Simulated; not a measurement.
## Geometry relaxation of Al₁₂SiP₁₂H₄ (part 1 of 3)

The run: geometry relaxation of Al₁₂SiP₁₂H₄ (slab, 29 atoms in the cell). Method and program: DFT PBE+D3(BJ), scalar-relativistic, plane waves, PAW, no spin polarisation.

The structure derives from an entry of the Crystallography Open Database. The input holds or restrains some coordinates. Forces given for the steps count only the free coordinates. It belongs to a series of runs on one base structure; here: 1 SiH4 a cell, upright, over a top Al site.

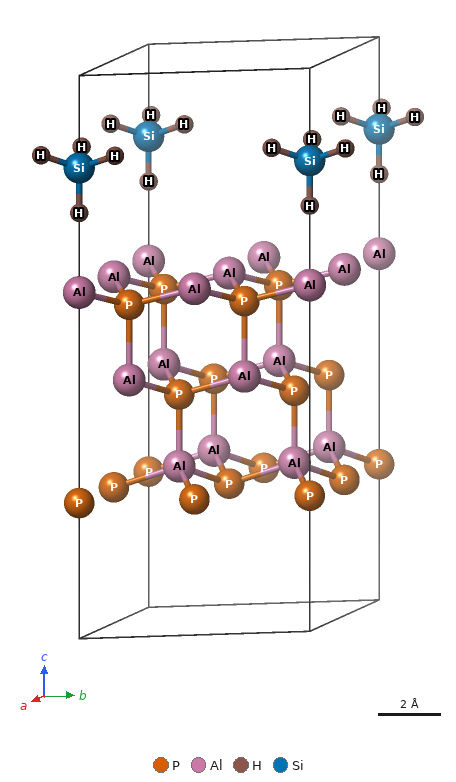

The input geometry (ball-and-stick view of the cell of the calculation, with the vacuum cut short, seen slightly off an axis). An atom can appear more than once, as a periodic image.

## Results in brief

```tsv
quantity	value
outcome	converged under the restraints of the input
electrons treated	104
free energy	−16228.2803 eV
work function, top face	2.88 eV
work function, bottom face	6.21 eV
Fermi energy	−0.438 eV
gap on the k-point mesh	0.02 eV
final volume	1393.58 Å³
work function (upper face)	2.88 eV
largest force (length of the vector) at the end, held atoms and coordinates included	0.999 eV/Å
hardware	2 threads of Arm Neoverse V1, 24 GiB of memory available, shared host
wall time	3 min (CPU time 6 min)
peak memory	1.7 GiB
```

Warnings of the run: the structure was made exactly symmetric; the exchange-correlation potential is rough where the density is thin.

## Input file
```yaml
crystal:
  lattice:
    - [7.7102570176, 0.0, 0.0]
    - [-3.8551285088, 6.6772784469, 0.0]
    - [0.0, 0.0, 27.0685233045]
  atoms:
    - { symbol: P, position: [0.5, 0.0, 0.2955462294] }
    - { symbol: P, position: [0.5, 0.5, 0.2955462294] }
    - { symbol: P, position: [0.0, 0.0, 0.2955462294] }
    - { symbol: P, position: [0.0, 0.5, 0.2955462294] }
    - { symbol: Al, position: [0.1666666667, 0.8333333333, 0.3246178121] }
    - { symbol: Al, position: [0.1666666667, 0.3333333333, 0.3246178121] }
    - { symbol: Al, position: [0.6666666667, 0.8333333333, 0.3246178121] }
    - { symbol: Al, position: [0.6666666667, 0.3333333333, 0.3246178121] }
    - { symbol: P, position: [0.6666666667, 0.8333333333, 0.41183256] }
    - { symbol: P, position: [0.6666666667, 0.3333333333, 0.41183256] }
    - { symbol: P, position: [0.1666666667, 0.8333333333, 0.41183256] }
    - { symbol: P, position: [0.1666666667, 0.3333333333, 0.41183256] }
    - { symbol: Al, position: [0.3333333333, 0.6666666667, 0.4372943306] }
    - { symbol: Al, position: [0.3333333333, 0.1666666667, 0.4372943306] }
    - { symbol: Al, position: [0.8333333333, 0.6666666667, 0.4372943306] }
    - { symbol: Al, position: [0.8333333333, 0.1666666667, 0.4372943306] }
    - { symbol: P, position: [0.8333333333, 0.6666666667, 0.5288234051] }
    - { symbol: P, position: [0.8333333333, 0.1666666667, 0.5288234051] }
    - { symbol: P, position: [0.3333333333, 0.6666666667, 0.5288234051] }
    - { symbol: P, position: [0.3333333333, 0.1666666667, 0.5288234051] }
    - { symbol: Al, position: [0.5, 0.5, 0.5516516818] }
    - { symbol: Al, position: [0.5, 0.0, 0.5516516818] }
    - { symbol: Al, position: [0.0, 0.5, 0.5516516818] }
    - { symbol: Al, position: [0.0, 0.0, 0.5516516818] }
    - { symbol: H, position: [0.0, 0.0, 0.6484430719] }
    - { symbol: Si, position: [0.0, 0.0, 0.7031191244] }
    - { symbol: H, position: [0.0499378066, -0.1501488107, 0.721819812] }
    - { symbol: H, position: [0.1501367066, 0.2000782007, 0.721819812] }
    - { symbol: H, position: [-0.2000789141, -0.0499439876, 0.721819812] }
basis:
  ecutwfc: 420
kpoints:
  mp_grid: { grid: [3, 3, 1] }
hamiltonian:
  xc: pbe
  dispersion: d3bj
scf:
  occupations: { method: gaussian, width: 0.05 }
output:
  forces: true
  eigenvalues: true
  write_density: true
  write_potential: true
  elf: true
  volumetric_format: npy
relax:
  adjacent_minimum: "off"
  f_tol: 0.04
  max_steps: 100
  constraints: [{ sites: [0, 1, 2, 3, 4, 5, 6, 7, 8, 9, 10, 11] }]
efield:
  axis: 3
  dipole_correction: true
  ramp_width: 0.04
```

Launched with:
```bash
dft run input.yaml --threads 2 --pin off --max-ram 6144MiB --backend cpu --events-out ev --progress --plain --runs-dir out
```

## Output
```
Warning: the atoms were moved onto the symmetric positions of the space group found under crystal.symmetry.tolerance 1.0e-5 (fractional; no operation is sought that the atoms, as they stand in a round, miss by more than twice it, and no atom is moved by as much as it), and the run uses the moved positions. Before a round's move an operation carried an atom to 8.73e-5 Å from where it should land, the largest such distance. Atom 26 (counting from 0) moved farthest, by 5.84e-5 Å; the longest move in fractions of the cell, of whichever atom, is 0.92 of the tolerance, in 1 round. To run the atoms as typed, lower crystal.symmetry.tolerance until the operations that they miss are no longer found, or set crystal.symmetry.detect: false (a key that needs symmetry detection or time reversal refuses this as the deck is read). The positions used, in the order of the run's atom list: position: [0.5, 1.9141779937644713e-17, 0.2955462294]; position: [0.5, 0.5, 0.2955462294]; position: [2.4917062330261346e-18, 1.9141779937644713e-17, 0.2955462294]; position: [2.4917062330261346e-18, 0.5, 0.2955462294]; position: [0.16666666666666666, 0.8333333333333334, 0.3246178121]; position: [0.16666666666666669, 0.3333333333333333, 0.3246178121]; position: [0.6666666666666667, 0.8333333333333334, 0.3246178121]; position: [0.6666666666666667, 0.3333333333333333, 0.3246178121]; position: [0.6666666666666667, 0.8333333333333334, 0.41183256]; position: [0.6666666666666667, 0.3333333333333333, 0.41183256]; position: [0.16666666666666666, 0.8333333333333334, 0.41183256]; position: [0.16666666666666669, 0.3333333333333333, 0.41183256]; position: [0.3333333333333333, 0.6666666666666667, 0.4372943306]; position: [0.3333333333333333, 0.16666666666666669, 0.4372943306]; position: [0.8333333333333334, 0.6666666666666667, 0.4372943306]; position: [0.8333333333333334, 0.16666666666666669, 0.4372943306]; position: [0.8333333333333334, 0.6666666666666667, 0.5288234051]; position: [0.8333333333333334, 0.16666666666666669, 0.5288234051]; position: [0.3333333333333333, 0.6666666666666667, 0.5288234051]; position: [0.3333333333333333, 0.16666666666666669, 0.5288234051]; position: [0.5, 0.5, 0.5516516818]; position: [0.5, 1.9141779937644713e-17, 0.5516516818]; position: [2.4917062330261346e-18, 0.5, 0.5516516818]; position: [2.4917062330261346e-18, 1.9141779937644713e-17, 0.5516516818]; position: [2.4917062330261346e-18, 1.9141779937644713e-17, 0.6484430719]; position: [2.4917062330261346e-18, 1.9141779937644713e-17, 0.7031191244]; position: [0.049941096099999985, -0.15014014793333336, 0.721819812]; position: [0.15014014793333336, 0.20008124403333336, 0.721819812]; position: [-0.2000812440333333, -0.04994109610000003, 0.721819812]; The lattice was moved too: crystal.lattice keeps the space group found at crystal.symmetry.tolerance 1.0e-5 only nearly: the operation that it misses by the most changes a squared length by the fraction 1.27e-11. The run uses the lattice that is a stretch of the typed one, with no rotation, onto the one that keeps every operation to a double's rounding (on a very oblique basis the stretch itself rounds by more); the deck's lattice vector that moved farthest moved by 2.82e-11 Å. To run the lattice as typed, set crystal.symmetry.detect: false, as for the atoms. crystal.lattice made exact, in Å and degrees: [[7.710257017571801, 0.0, 0.0], [-3.8551285087859006, 6.67727844692442, 0.0], [0.0, 0.0, 27.0685233045]]. Pasted over the deck's crystal.lattice, beside positions in fractional coordinates, it runs the same cell (given as lengths and angles, that cell in the form's own orientation, a rigid turn of the misfit's size from the one run here, for which a checkpoint.post_process_only pass over this run's state can be refused: where this run relaxes nothing, give such a pass this deck's own crystal.lattice, as typed; behind a relaxation, as crystal.lattice, the state's own cell, identity.cell in its checkpoint.json), and a matrix so pasted ends this notice, except on a very skew basis of the lattice, where the rounding of the pasted numbers themselves can read as a misfit: the cell is then moved again, and that move is told again. The lattice as run is in this notice's lattice.as_run_ang field (Run.prep()["deck_notices"] in Python, the deck_notice line of an events file, deck_notices of dft run --dry-run=json, or deck_notices in record.json in the deck's checkpoint.write directory).
Engine: dft, aarch64-unknown-linux-gnu
Pseudopotentials: kind: paw
Pseudopotential: P, paw, valence charge 5, recommended cutoff 420 eV (normal), P.paw
Pseudopotential: Al, paw, valence charge 3, recommended cutoff 420 eV (normal), Al.paw
Pseudopotential: H, paw, valence charge 1, recommended cutoff 420 eV (normal), H.paw
Pseudopotential: Si, paw, valence charge 4, recommended cutoff 420 eV (normal), Si.paw
Functional definition: PBE
  parameter kappa = 0.804
  parameter beta = 0.06672455060314922
  exchange = pbe_x(kappa = kappa, mu = beta*pi^2/3)
  correlation = pbe_c(beta = beta)
Crystal: 29 atoms, lattice volume = 1393.583 Å³
Basis set: ecut = 420 eV, 27181 PW (Γ), exchange–correlation on 108×108×384 points (8 copies of the dense FFT grid, shifted against one another)
Bands: 81, of which v1, the nominal top of the filled ones, is band 52 counted from 1 (51 counted from 0)
Symmetry: 3 space group operations
Space group: P3 (ITA 143), of the structure as read, at distance tolerance 1.1e-4 Å
k-points: 3 of 9 (time reversal used)
Non-local potential: P, projectors of the file, l = 0: 2, l = 1: 2, l = 2: 2
Non-local potential: Al, projectors of the file, l = 0: 2, l = 1: 2, l = 2: 1
Non-local potential: H, projectors of the file, l = 0: 2, l = 1: 1
Non-local potential: Si, projectors of the file, l = 0: 2, l = 1: 2, l = 2: 2
PAW form: soft (Blöchl's): semilocal exchange-correlation on the pseudo side does not see the compensation charge
PAW one-centre angular grid: P, 110 points (default); XC on 64 Gauss nodes
PAW one-centre angular grid: Al, 110 points (default); XC on 64 Gauss nodes
PAW one-centre angular grid: H, 110 points (default); XC on 64 Gauss nodes
PAW one-centre angular grid: Si, 110 points (default); XC on 64 Gauss nodes
Initial density: superposition of atomic densities (neutral atoms: chi_scale 0, normalization atom), corrected by the library's trained network
Initial wavefunctions: pseudopotential atomic-orbital guess
Functional: x = pbe(κ = 0.804, μ = 0.2195149727645171), c = pbe(β = 0.06672455060314922)
SCF iter   1: F=—  HF=-16228.143731 eV  |F-HF|=—  |Δ(HF+E_count)|=         —  Δρ=1.98e-3  dr2=1.30e0  ethr=1.77e-3  p=0.755 e·Å  D=9.80e-2 V/Å  ΔV_dip=-2.65 eV  dr2_dipole=6.41e-1  V_vac-E_F(+/−)=3.58/6.24 eV  ⟨swp⟩=9.0  Hψ=1487  notcnv=0  defer=37
efield: sawtooth ramp at fractional position 0.9887 (placed from the atoms, in the widest stretch of the axis that holds none; the zero of the levels goes with the place), width 0.0400; the density the first Hamiltonian is built on has a dipole p = 0.755 e·Å; the dipole correction subtracts the counter field D = 9.80e-2 V/Å, which shifts the + side's vacuum level by -2.65 eV against the − side's; the planar-averaged density in the ramp window peaks in size at 2.6e-5 e/Å³
preconditioner: auto → LDOS  [insulator: Δε(μ)=0.056 eV  Ē_g=7.996 eV  σ=0.050 eV  W_gap=0.57  n_scr=122 (ndim 8)  ℏωp=10.1 eV  f_vac=0.532  D(μ)=8.06/eV (n_scr^D=26)  ε∞_Penn≈2.6  β→1.0]
SCF iter   2: F=—  HF=-16228.099577 eV  |F-HF|=—  |Δ(HF+E_count)|=   4.42e-2  Δρ=2.46e-3  dr2=1.33e0  ethr=1.25e-3  p=0.917 e·Å  D=1.19e-1 V/Å  ΔV_dip=-3.22 eV  dr2_dipole=5.79e-1  V_vac-E_F(+/−)=3.13/6.36 eV  ⟨swp⟩=2.0  Hψ=296  notcnv=0  defer=53
SCF iter   3: F=—  HF=-16228.078468 eV  |F-HF|=—  |Δ(HF+E_count)|=   2.11e-2  Δρ=4.33e-4  dr2=1.36e-2  ethr=1.25e-3  p=0.881 e·Å  D=1.14e-1 V/Å  ΔV_dip=-3.10 eV  dr2_dipole=6.98e-3  V_vac-E_F(+/−)=3.16/6.26 eV  ⟨swp⟩=1.0  Hψ=215  notcnv=0  defer=53
SCF iter   4: F=—  HF=-16228.077820 eV  |F-HF|=—  |Δ(HF+E_count)|=   6.47e-4  Δρ=2.20e-4  dr2=4.62e-3  ethr=1.31e-5  p=0.911 e·Å  D=1.18e-1 V/Å  ΔV_dip=-3.20 eV  dr2_dipole=9.33e-4  V_vac-E_F(+/−)=3.06/6.27 eV  ⟨swp⟩=2.0  Hψ=323  notcnv=0  defer=61
SCF iter   5: F=—  HF=-16228.077670 eV  |F-HF|=—  |Δ(HF+E_count)|=   1.50e-4  Δρ=9.91e-5  dr2=4.66e-4  ethr=4.45e-6  p=0.917 e·Å  D=1.19e-1 V/Å  ΔV_dip=-3.22 eV  dr2_dipole=3.16e-5  V_vac-E_F(+/−)=3.04/6.26 eV  ⟨swp⟩=2.3  Hψ=355  notcnv=0  defer=61
SCF iter   6: F=—  HF=-16228.077642 eV  |F-HF|=—  |Δ(HF+E_count)|=   2.82e-5  Δρ=4.81e-5  dr2=2.94e-4  ethr=4.48e-7  p=0.921 e·Å  D=1.20e-1 V/Å  ΔV_dip=-3.24 eV  dr2_dipole=8.71e-5  V_vac-E_F(+/−)=3.02/6.26 eV  ⟨swp⟩=2.0  Hψ=314  notcnv=0  defer=61
SCF iter   7: F=-16228.077618 eV  HF=-16228.077640 eV  |F-HF|=2.27e-5  |Δ(HF+E_count)|=   1.38e-6  Δρ=1.92e-5  dr2=2.56e-5  ethr=3.85e-8  p=0.922 e·Å  D=1.20e-1 V/Å  ΔV_dip=-3.24 eV  dr2_dipole=2.69e-6  V_vac-E_F(+/−)=3.02/6.26 eV  ⟨swp⟩=34.0  Hψ=3632  notcnv=0
SCF 1 converged in 7 iterations: F = -16228.077618 eV  dr2 = 2.56e-5
  greatest PAW one-centre occupation: 0.798 electrons in one spin orbital (limit 2), on the P atom at site 2 (counted from 0), in its partial waves of l = 0
relax step   1: F+E_penalty+E_count = -16228.07761771 eV  Δ(F+E_penalty+E_count) = +0.000e0 eV  max|allowed force component| = 5.667e-1 eV/Å  Δτ_max = 0.0000 Å  (7 SCF iters, dr2 threshold 4.00e-5 eV, accepted)
Initial density: handed on by an earlier stage of this run
Initial wavefunctions: those handed on with the density
iter 1 solved again at ethr=4.40e-4 eV; its pass at ethr=3.10e-3 eV (dr2=4.57e-1 eV) is discarded
SCF iter   1: F=—  HF=-16228.209300 eV  |F-HF|=—  |Δ(HF+E_count)|=         —  Δρ=6.90e-3  dr2=4.65e-1  ethr=4.40e-4  p=0.922 e·Å  D=1.20e-1 V/Å  ΔV_dip=-3.24 eV  dr2_dipole=1.92e-3  V_vac-E_F(+/−)=3.02/6.27 eV  ⟨swp⟩=1.3  Hψ=938  notcnv=0  defer=62
efield: sawtooth ramp at fractional position 0.9887 (handed on by an earlier solve), width 0.0400; the density the first Hamiltonian is built on has a dipole p = 0.922 e·Å; the dipole correction subtracts the counter field D = 1.20e-1 V/Å, which shifts the + side's vacuum level by -3.24 eV against the − side's; the planar-averaged density in the ramp window peaks in size at 3.3e-7 e/Å³
preconditioner: auto → LDOS  [insulator: Δε(μ)=0.122 eV  Ē_g=7.934 eV  σ=0.050 eV  W_gap=0.50  n_scr=122 (ndim 8)  ℏωp=10.1 eV  f_vac=0.530  D(μ)=6.60/eV (n_scr^D=6)  ε∞_Penn≈2.6  β→1.0]
SCF iter   2: F=—  HF=-16228.141192 eV  |F-HF|=—  |Δ(HF+E_count)|=   6.81e-2  Δρ=1.37e-3  dr2=1.39e-1  ethr=4.40e-4  p=0.970 e·Å  D=1.26e-1 V/Å  ΔV_dip=-3.41 eV  dr2_dipole=3.72e-2  V_vac-E_F(+/−)=2.83/6.24 eV  ⟨swp⟩=3.0  Hψ=342  notcnv=0  defer=62
SCF iter   3: F=—  HF=-16228.126581 eV  |F-HF|=—  |Δ(HF+E_count)|=   1.46e-2  Δρ=3.89e-4  dr2=2.23e-2  ethr=1.34e-4  p=0.941 e·Å  D=1.22e-1 V/Å  ΔV_dip=-3.31 eV  dr2_dipole=6.84e-3  V_vac-E_F(+/−)=2.96/6.27 eV  ⟨swp⟩=2.3  Hψ=333  notcnv=0  defer=65
SCF iter   4: F=—  HF=-16228.126126 eV  |F-HF|=—  |Δ(HF+E_count)|=   4.55e-4  Δρ=1.60e-4  dr2=1.56e-3  ethr=2.15e-5  p=0.941 e·Å  D=1.22e-1 V/Å  ΔV_dip=-3.31 eV  dr2_dipole=1.02e-4  V_vac-E_F(+/−)=2.95/6.26 eV  ⟨swp⟩=2.3  Hψ=225  notcnv=0  defer=61
SCF iter   5: F=—  HF=-16228.125899 eV  |F-HF|=—  |Δ(HF+E_count)|=   2.27e-4  Δρ=6.51e-5  dr2=7.43e-4  ethr=1.50e-6  p=0.949 e·Å  D=1.23e-1 V/Å  ΔV_dip=-3.34 eV  dr2_dipole=2.02e-4  V_vac-E_F(+/−)=2.92/6.26 eV  ⟨swp⟩=2.0  Hψ=342  notcnv=0  defer=60
SCF iter   6: F=—  HF=-16228.125867 eV  |F-HF|=—  |Δ(HF+E_count)|=   3.24e-5  Δρ=2.62e-5  dr2=5.13e-5  ethr=7.14e-7  p=0.952 e·Å  D=1.24e-1 V/Å  ΔV_dip=-3.34 eV  dr2_dipole=7.78e-6  V_vac-E_F(+/−)=2.91/6.26 eV  ⟨swp⟩=1.7  Hψ=227  notcnv=0  defer=60
SCF iter   7: F=-16228.125860 eV  HF=-16228.125865 eV  |F-HF|=5.22e-6  |Δ(HF+E_count)|=   1.77e-6  Δρ=1.15e-5  dr2=7.03e-6  ethr=1.93e-8  p=0.953 e·Å  D=1.24e-1 V/Å  ΔV_dip=-3.35 eV  dr2_dipole=5.78e-7  V_vac-E_F(+/−)=2.91/6.26 eV  ⟨swp⟩=27.7  Hψ=3144  notcnv=0
SCF 2 converged in 7 iterations: F = -16228.125860 eV  dr2 = 7.03e-6
[... from here on the iterations of each SCF are left out, up to the last one ...]
relax step   2: F+E_penalty+E_count = -16228.12585960 eV  Δ(F+E_penalty+E_count) = -4.824e-2 eV  max|allowed force component| = 3.427e-1 eV/Å  Δτ_max = 0.1949 Å  (7 SCF iters, dr2 threshold 2.01e-5 eV, accepted)
efield: sawtooth ramp at fractional position 0.9887 (handed on by an earlier solve), width 0.0400; the density the first Hamiltonian is built on has a dipole p = 0.953 e·Å; the dipole correction subtracts the counter field D = 1.24e-1 V/Å, which shifts the + side's vacuum level by -3.35 eV against the − side's; the planar-averaged density in the ramp window peaks in size at 3.7e-7 e/Å³
preconditioner: auto → LDOS  [metal: Δε(μ)=0.042 eV  Ē_g=7.919 eV  σ=0.050 eV  W_gap=0.44  n_scr=122 (ndim 8)  ℏωp=10.1 eV  f_vac=0.529  D(μ)=6.15/eV (n_scr^D=6)  β→1.0]
SCF 3 converged in 8 iterations: F = -16228.175465 eV  dr2 = 1.35e-6
relax step   3: F+E_penalty+E_count = -16228.17546534 eV  Δ(F+E_penalty+E_count) = -4.961e-2 eV  max|allowed force component| = 1.070e-1 eV/Å  Δτ_max = 0.1964 Å  (8 SCF iters, dr2 threshold 7.34e-6 eV, accepted)
efield: sawtooth ramp at fractional position 0.9887 (handed on by an earlier solve), width 0.0400; the density the first Hamiltonian is built on has a dipole p = 0.970 e·Å; the dipole correction subtracts the counter field D = 1.26e-1 V/Å, which shifts the + side's vacuum level by -3.41 eV against the − side's; the planar-averaged density in the ramp window peaks in size at 3.2e-7 e/Å³
preconditioner: auto → LDOS  [metal: Δε(μ)=0.044 eV  Ē_g=7.914 eV  σ=0.050 eV  W_gap=0.46  n_scr=122 (ndim 8)  ℏωp=10.1 eV  f_vac=0.529  D(μ)=6.83/eV (n_scr^D=14)  β→1.0]
SCF 4 converged in 10 iterations: F = -16228.224227 eV  dr2 = 2.25e-8
```
